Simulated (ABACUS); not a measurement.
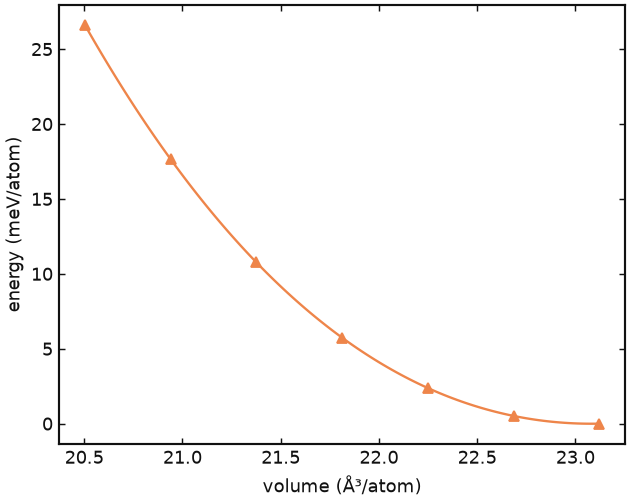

The picture above shows the energy against volume for NaCl, space group Fm-3m (No. 225).

Cell as given: a = 3.951 Å, b = 3.951 Å, c = 3.951 Å, α = 60.00°, β = 60.00°, γ = 60.00°; 2 atoms.

How it was computed, with ABACUS 3.10.1: DFT in plane waves or numerical atomic orbitals with pseudopotentials, no spin polarisation; energies at scaled volumes of the given cell, shape and fractions fixed, counted from the fit's minimum, third-order Birch-Murnaghan fit. Level: PW91.

```
         setting                               value
          k mesh                               6×6×6
     occupations                         Fermi–Dirac
  smearing width                             0.05 eV
      potentials  PseudoDojo NC SR 0.5 PBE stringent
     wave cutoff                             1211 eV
  density cutoff                             4844 eV
program settings                            basis pw
```

The numbers behind the figure:

| volume (Å³/atom) | energy (meV/atom) |
| --- | --- |
| 20.50 | 26.58 |
| 20.94 | 17.64 |
| 21.38 | 10.76 |
| 21.81 | 5.74 |
| 22.25 | 2.38 |
| 22.69 | 0.52 |
| 23.12 | 0.00 |

Keep in mind: the fit and the printed pressures may not fully agree, or the minimum may lie near the end of the range.

Timing: 7 of the runs behind this (PW91 equation of state; inputs of 2 atoms) took 5 to 6.4 s of wall time each (median 5.1 s), on 4 MPI ranks of Intel Xeon Platinum 8488C (Sapphire Rapids). The hosts were shared, so the times are rough.
